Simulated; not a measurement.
Run report: TiGa$_{15}$P$_{16}$ (charge −1), single-point calculation (part 1 of 2)

System: TiGa$_{15}$P$_{16}$ (defect cell, 32 atoms in the cell, total charge −1).
Method: DFT, LDA, plane waves, PAW, spin-polarised.

The structure derives from a Materials Project entry. Figures and captions count atoms from 1; the log counts them from 0 in places.

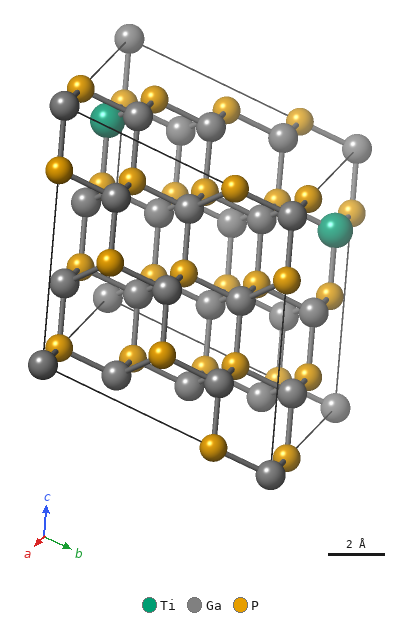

Figure 1. The structure (ball-and-stick view of the cell of the calculation, seen slightly off an axis). Near neighbours in the crystal (not all of them lie inside the picture): Ti has 4 P at 2.37 Å; Ga has 4 P at 2.32 to 2.34 Å; P has 3 Ga at 2.32 Å and 1 Ti at 2.37 Å; P has 4 Ga at 2.33 to 2.34 Å.

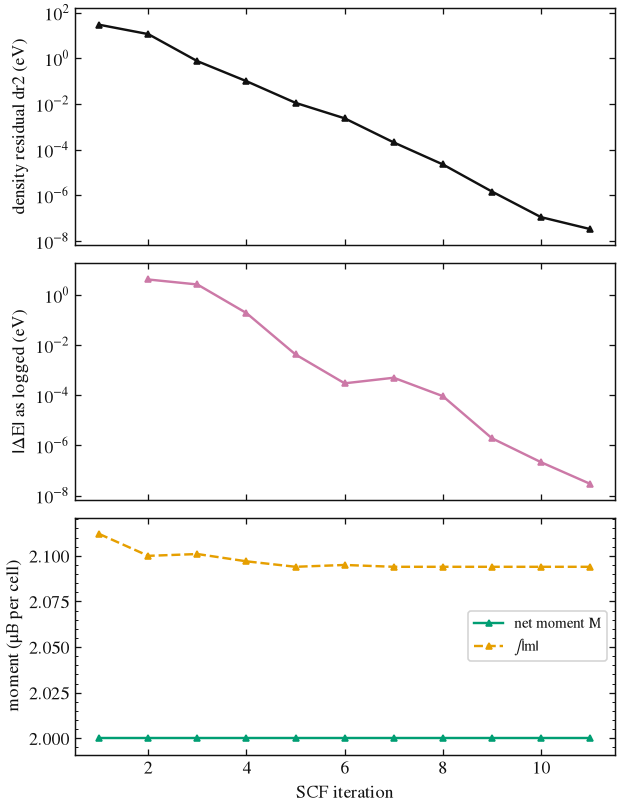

Figure 2. Convergence of the self-consistent field: density residual dr2, size of the energy change and magnetic moment against the SCF iteration. The residual falls at every step. The net moment stays at 2.0 μB per cell.

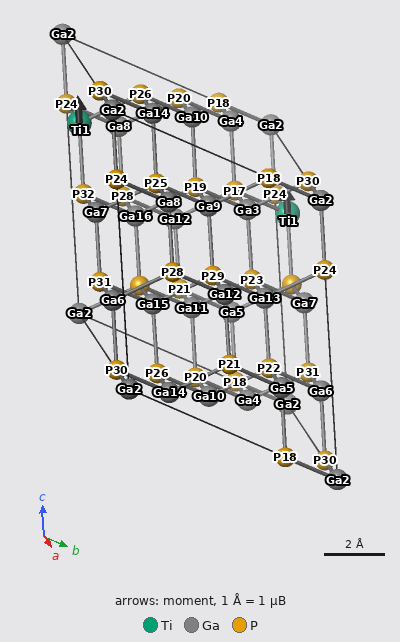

Figure 3. Magnetic moments of the sites as black arrows (ball-and-stick view of the cell of the calculation, seen slightly off an axis; atoms are numbered from 1 in the order of the input); small moments hardly show. The run is collinear, so the axis drawn is arbitrary. Site moments: Ti1 (0.93 μB). They are counted near the atoms and needn't add up to the moment of the cell.

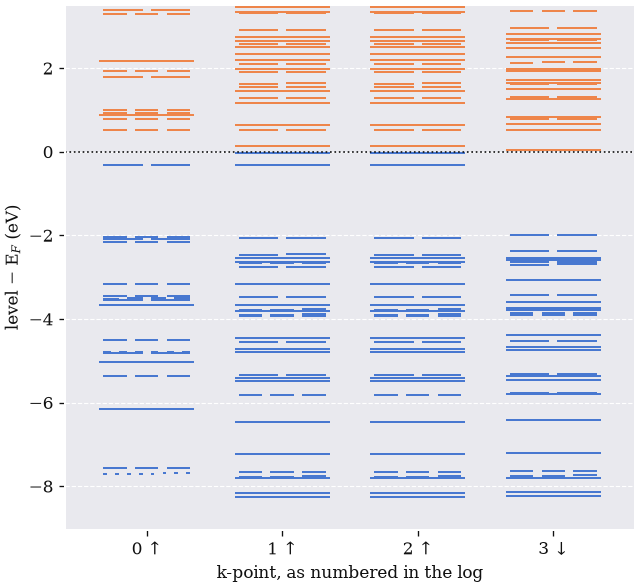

Figure 4. Kohn–Sham levels near the Fermi level (dotted) at the few k-points that the log prints; levels within 0.02 eV of each other stand side by side. Among these points the highest filled and lowest empty levels are 0.08 eV apart, which is the gap on the mesh.

These pictures come from the run below.

**Input**
```yaml
crystal:
  lattice:
    - [-5.3913102402, -5.3913102402, 5.3913102402]
    - [5.3913102402, -5.3913102402, -5.3913102402]
    - [5.3913102402, 5.3913102402, 5.3913102402]
  atoms:
    - { symbol: Ti, position: [0.2505138705, 0.0012299764, 0.7507248745], spin: 2.0 }
    - { symbol: Ga, position: [-0.0020074535, 0.0010058665, -0.000131796] }
    - { symbol: Ga, position: [0.4996428603, 0.7485771855, 0.7505253336] }
    - { symbol: Ga, position: [0.2502928666, 0.7485930459, -0.0001820559] }
    - { symbol: Ga, position: [0.000931166, 0.7516306934, 0.2489314474] }
    - { symbol: Ga, position: [0.7504570214, 0.0011784991, 0.2506191838] }
    - { symbol: Ga, position: [0.4996571651, 0.0009912621, 0.4980369633] }
    - { symbol: Ga, position: [-0.0020170464, 0.2503501782, 0.7505446645] }
    - { symbol: Ga, position: [0.7504513981, 0.5011372777, 0.7507200178] }
    - { symbol: Ga, position: [0.5027475032, 0.5028257934, 0.002912222] }
    - { symbol: Ga, position: [0.250365005, 0.5010684172, 0.2505559599] }
    - { symbol: Ga, position: [0.0009469193, 0.49933301, 0.5011522333] }
    - { symbol: Ga, position: [0.7485145091, 0.7516335938, 0.501147877] }
    - { symbol: Ga, position: [0.7520512013, 0.253281949, 0.0027820793] }
    - { symbol: Ga, position: [0.5027837192, 0.2534592368, 0.2524075346] }
    - { symbol: Ga, position: [0.250294556, 0.2503031006, 0.4980793983] }
    - { symbol: P, position: [0.2503262815, 0.7469776475, 0.7505044494] }
    - { symbol: P, position: [-4.27817e-05, 0.7506232586, -0.0009843561] }
    - { symbol: P, position: [0.5007979554, 0.4997253389, 0.7505102253] }
    - { symbol: P, position: [0.2503609854, 0.4997731292, 0.0010118665] }
    - { symbol: P, position: [0.0020203804, 0.5021777541, 0.2517155903] }
    - { symbol: P, position: [0.7515439401, 0.7528283676, 0.2518029758] }
    - { symbol: P, position: [0.4985875836, 0.7505582125, 0.5000672749] }
    - { symbol: P, position: [-0.0037689057, 0.0009576843, 0.750476709] }
    - { symbol: P, position: [0.7490964856, 0.2514845332, 0.7504835235] }
    - { symbol: P, position: [0.5046522766, 0.2553381226, 0.0048813071] }
    - { symbol: P, position: [0.2503486146, 0.2515210989, 0.249272838] }
    - { symbol: P, position: [-4.51377e-05, 0.2494331165, 0.5001372725] }
    - { symbol: P, position: [0.7516079351, 0.5023231033, 0.5023966562] }
    - { symbol: P, position: [0.7491068391, 0.0009893375, 0.0009973483] }
    - { symbol: P, position: [0.5008276532, 0.0010052636, 0.2492081044] }
    - { symbol: P, position: [0.2503628122, 0.0010088594, 0.4964926618] }
  host:
    lattice:
      - [0.0, 2.6956551201, 2.6956551201]
      - [2.6956551201, 0.0, 2.6956551201]
      - [2.6956551201, 2.6956551201, 0.0]
    atoms:
      - { symbol: Ga, position: [0.0, 0.0, 0.0] }
      - { symbol: P, position: [0.75, 0.75, 0.75] }
total_charge: -1
basis:
  ecutwfc: 420
  xc_grid: 2
kpoints:
  mp_grid: { grid: [2, 2, 2], shift: [0.5, 0.5, 0.5] }
hamiltonian:
  xc: lda
scf:
  occupations: { method: gaussian, width: 0.01 }
  n_extra_bands: 32
output:
  forces: true
  eigenvalues: true
magnetization:
  spin_polarized: true
```

Command:
```bash
dft run input.yaml --threads 4 --pin off --max-ram 8192MiB --backend cpu --events-out ev --progress --plain --runs-dir out
```

**Log**
```
Warning: the band count 176 (scf.n_extra_bands) hosts the net moment |M| = 2.0000 μB (N_el = 288) but caps the reachable moment at 2·n_bands − N_el = 64.0000 μB, below the 177 bands that the automatic rule leaves for it — a moment growing past the seed, or the majority channel's smearing tail, pins there with fewer empty majority states than that count leaves; raise or omit scf.n_extra_bands unless the cap is intended
scf.n_extra_bands = 32 over 144 filled bands (N_el = 288.0): the run solves 176 bands
Engine: dft, x86_64-unknown-linux-gnu
Pseudopotentials: kind: paw
Pseudopotential: Ti, paw, valence charge 12, recommended cutoff 420 eV (normal), Ti.paw
Pseudopotential: Ga, paw, valence charge 13, recommended cutoff 420 eV (normal), Ga.paw
Pseudopotential: P, paw, valence charge 5, recommended cutoff 420 eV (normal), P.paw
Functional definition: SPW92
  exchange = slater_x
  correlation = pw_c
Crystal: 32 atoms, lattice volume = 626.820 Å³
Basis set: ecut = 420 eV, 12215 PW (Γ), exchange–correlation on 128×128×128 points (8 copies of the dense FFT grid, shifted against one another)
Bands: 176, of which v1, the nominal top of the filled ones, is band 144 counted from 1 (143 counted from 0)
Symmetry: 1 space group operations
Space group: P1 (ITA 1), of the structure as read, at distance tolerance 8.6e-5 Å
Magnetic group: BNS 1.1 (UNI 1), of the structure as read, at distance tolerance 8.6e-5 Å
k-points: 4 of 8 (time reversal used)
Non-local potential: Ti, projectors of the file, l = 0: 3, l = 1: 2, l = 2: 3, l = 3: 1
Non-local potential: Ga, projectors of the file, l = 0: 2, l = 1: 2, l = 2: 3, l = 3: 1
Non-local potential: P, projectors of the file, l = 0: 2, l = 1: 2, l = 2: 2
PAW form: soft (Blöchl's): semilocal exchange-correlation on the pseudo side does not see the compensation charge
PAW frozen core: Ti, regenerated for the run's functional, and the local potential with it (the file was generated under x = pbe(κ = 0.804, μ = 0.2195149727645171), c = pbe(β = 0.06672455060314922))
PAW frozen core: Ga, regenerated for the run's functional, and the local potential with it (the file was generated under x = pbe(κ = 0.804, μ = 0.2195149727645171), c = pbe(β = 0.06672455060314922))
PAW frozen core: P, regenerated for the run's functional, and the local potential with it (the file was generated under x = pbe(κ = 0.804, μ = 0.2195149727645171), c = pbe(β = 0.06672455060314922))
PAW one-centre angular grid: Ti, 590 points (default); XC on 64 Gauss nodes
PAW one-centre angular grid: Ga, 590 points (default); XC on 64 Gauss nodes
PAW one-centre angular grid: P, 110 points (default); XC on 64 Gauss nodes
Initial density: superposition of atomic densities (chi_scale 0.1, normalization cell, long waves kept (reshape's long-wave potential 0.09 eV rms))
Starting moments: Σ|m| = 2 μB on 1 of 32 sites
Initial wavefunctions: pseudopotential atomic-orbital guess
Functional: x = slater, c = lda
SCF iter   1: F=—  HF=-69681.421357 eV  |F-HF|=—  |Δ(HF+E_count)|=         —  Δρ=2.71e-2 (↑2.62e-2 ↓2.71e-2)  dr2=2.93e1  dr2_m=1.86e-1  M=2.000 μB ∫|m|=2.112 μB  β_m=0.30  ethr=3.10e-3  ⟨swp⟩=7.4  Hψ=6436  notcnv=0  defer=23
Mixer restart at iter 1: flushing history
preconditioner: auto → Resta (q_TF=auto, 2.397 Å⁻¹)  ε∞=4.9  [insulator: Δε(μ)=0.421 eV  Ē_g=12.636 eV  σ=0.010 eV  W_gap=1.00  n_scr=140 (ndim 8)  ℏωp=24.8 eV  f_vac=0.000  D(μ)=0.00/eV (n_scr^D=0)  ε∞_Penn≈4.9]
spin=Collinear: Resta preconditioning applied to the charge; magnetization (m = ρ↑ − ρ↓) channel mixes plain (no charge-response kernel on spin).
SCF iter   2: F=—  HF=-69677.250895 eV  |F-HF|=—  |Δ(HF+E_count)|=    4.17e0  Δρ=1.82e-2 (↑1.74e-2 ↓1.82e-2)  dr2=1.14e1  dr2_m=1.45e-1  M=2.000 μB ∫|m|=2.100 μB  β_m=0.51  ethr=3.10e-3  ⟨swp⟩=4.0  Hψ=2851  notcnv=0  defer=214
SCF iter   3: F=—  HF=-69674.610462 eV  |F-HF|=—  |Δ(HF+E_count)|=    2.64e0  Δρ=5.90e-3 (↑5.90e-3 ↓5.75e-3)  dr2=7.48e-1  dr2_m=2.55e-2  M=2.000 μB ∫|m|=2.101 μB  β_m=0.53  ethr=3.10e-3  ⟨swp⟩=3.0  Hψ=1978  notcnv=0  defer=215
SCF iter   4: F=—  HF=-69674.419420 eV  |F-HF|=—  |Δ(HF+E_count)|=   1.91e-1  Δρ=2.20e-3 (↑2.20e-3 ↓1.98e-3)  dr2=9.93e-2  dr2_m=3.44e-3  M=2.000 μB ∫|m|=2.097 μB  β_m=0.65  ethr=2.60e-4  ⟨swp⟩=2.6  Hψ=2792  notcnv=0  defer=215
SCF iter   5: F=—  HF=-69674.423673 eV  |F-HF|=—  |Δ(HF+E_count)|=   4.25e-3  Δρ=6.79e-4 (↑6.79e-4 ↓4.86e-4)  dr2=1.12e-2  dr2_m=2.36e-4  M=2.000 μB ∫|m|=2.094 μB  β_m=0.72  ethr=3.45e-5  ⟨swp⟩=4.1  Hψ=2600  notcnv=0  defer=215
SCF iter   6: F=—  HF=-69674.423373 eV  |F-HF|=—  |Δ(HF+E_count)|=   3.01e-4  Δρ=4.42e-4 (↑4.42e-4 ↓1.95e-4)  dr2=2.36e-3  dr2_m=1.83e-4  M=2.000 μB ∫|m|=2.095 μB  β_m=0.69  ethr=3.90e-6  ⟨swp⟩=3.1  Hψ=2659  notcnv=0  defer=215
SCF iter   7: F=—  HF=-69674.423875 eV  |F-HF|=—  |Δ(HF+E_count)|=   5.02e-4  Δρ=1.15e-4 (↑1.15e-4 ↓8.09e-5)  dr2=2.08e-4  dr2_m=1.08e-5  M=2.000 μB ∫|m|=2.094 μB  β_m=0.85  ethr=8.21e-7  ⟨swp⟩=2.1  Hψ=2611  notcnv=0  defer=215
SCF iter   8: F=—  HF=-69674.423968 eV  |F-HF|=—  |Δ(HF+E_count)|=   9.27e-5  Δρ=2.90e-5 (↑2.90e-5 ↓1.75e-5)  dr2=2.27e-5  dr2_m=8.54e-7  M=2.000 μB ∫|m|=2.094 μB  β_m=0.88  ethr=7.21e-8  ⟨swp⟩=2.5  Hψ=2580  notcnv=0  defer=215
SCF iter   9: F=—  HF=-69674.423970 eV  |F-HF|=—  |Δ(HF+E_count)|=   1.94e-6  Δρ=6.38e-6 (↑6.38e-6 ↓5.33e-6)  dr2=1.48e-6  dr2_m=1.08e-8  M=2.000 μB ∫|m|=2.094 μB  β_m=0.82  ethr=7.87e-9  ⟨swp⟩=3.5  Hψ=2800  notcnv=0  defer=215
SCF iter  10: F=—  HF=-69674.423970 eV  |F-HF|=—  |Δ(HF+E_count)|=   2.15e-7  Δρ=2.21e-6 (↑2.21e-6 ↓2.17e-6)  dr2=1.12e-7  dr2_m=3.78e-10  M=2.000 μB ∫|m|=2.094 μB  β_m=0.76  ethr=5.13e-10  ⟨swp⟩=2.0  Hψ=2560  notcnv=0  defer=215
SCF iter  11: F=-69674.423969 eV  HF=-69674.423969 eV  |F-HF|=3.13e-8  |Δ(HF+E_count)|=   2.95e-8  Δρ=1.12e-6 (↑1.12e-6 ↓1.10e-6)  dr2=3.37e-8  dr2_m=8.33e-11  M=2.000 μB ∫|m|=2.094 μB  ethr=3.47e-11  ⟨swp⟩=13.6  Hψ=9208  notcnv=0
SCF 1 converged in 11 iterations: F = -69674.423969 eV  dr2 = 3.37e-8
  greatest PAW one-centre occupation: 0.999 electrons in one spin orbital (limit 2), on the Ti atom at site 0 (counted from 0), in its partial waves of l = 0
SCF converged after 11 iterations
Magnetization: 2.0000 μB (145.0000 up, 143.0000 down)
Absolute magnetization: 2.0756 μB (∫|ρ↑−ρ↓|, with the PAW one-centre terms)
Spin contamination: 0.0102 ħ² per cell (⟨S²⟩ above its minimum at these occupations)
Per-site moments (μB) at R_I (Å): [(0.9321450372120895, 0.9788082478445441), (0.011118387084729155, 0.958336977879109), (0.011131674093153384, 0.9582879472706282), (0.011132043979584878, 0.9583263781462092), (0.011083424543444277, 0.9583475304601196), (0.0025701209766736373, 0.9594898886143912), (0.011134801318930717, 0.9583218868417469), (0.01112615518281647, 0.9583273030695605), (0.002571700884897606, 0.9595106671296535), (0.011083859048620878, 0.9583061085774895), (0.0025696885064333433, 0.959430153294864), (0.011095070393447553, 0.9583511763019017), (0.011105714875644691, 0.958340009197267), (0.011059043800791837, 0.9583296358930418), (0.01108473618462535, 0.958290634078375), (0.011138618510929366, 0.9583335181635146), (-0.0006292511358291759, 0.9582879472706282), (0.005914458831974891, 0.9595106671296535), (0.0059438941082322495, 0.9595784316183933), (0.005939149931042669, 0.9595707376219972), (0.005899552818135688, 0.9595294133864926), (0.005917006039763894, 0.9595529128065539), (0.0059267045321043646, 0.959430153294864), (-0.0006335640140529466, 0.9583273030695605), (0.005937380427887877, 0.9596135089541767), (-0.0006971095894736961, 0.958290634078375), (0.005942486193905993, 0.9595825741637928), (0.0059201886492172544, 0.9594898886143912), (0.005921114928612977, 0.9595423204309955), (0.005929643742597253, 0.9595615182105433), (0.005941605956394717, 0.9595339834696441), (-0.000630699420912877, 0.9583218868417469)]
Free energy (F): -69674.423969 eV
Harris-Foulkes:  -69674.423969 eV  (|F-HF|=3.13e-8)
Internal energy: -69674.423969 eV  (E = F + TS)
E sigma→0 (E₀):  -69674.423969 eV
Fermi energy:    8.629400 eV
--- Per-component energies (eV) ---
  E_band       = -1060.948148
  E_kinetic    = 3178.116569
  E_local      = -33972.581929  (includes V_loc(G=0)·N_el)
  E_nonlocal   = 6982.341715
  E_hartree    = 15630.381561
  E_xc         = -2130.011378
  E_vxc        = -2003.344640  (∫ρ·V_xc dr)
  E_paw        = -38330.093543  (= ΣΔE_a)
  E_vpaw       = -6506.247165  (= ΣTr[D̂ρ^β])
  E_aug_tail   = -0.001801  (compensation charges beyond the density's cutoff)
  E_ewald      = -21060.705935
  E_core_change = 28.130773  (= ΣΔE_core)
  E_smearing   = -0.000000  (= −TS)
  E_closure    = -0.000000  (closes the sum)
  E_deformation_potential = -14.058567  (in the stress; not in F)
  Σ components = -69674.423969   (vs F -69674.423969, Δ=0.00e0)
```

Timing: the run behind this (32 atoms in its input) needed 86 s of wall time on 4 threads of Intel Xeon at 2.7 GHz, with a peak memory of 2.5 GiB. The machine was shared, and the program was a development build.
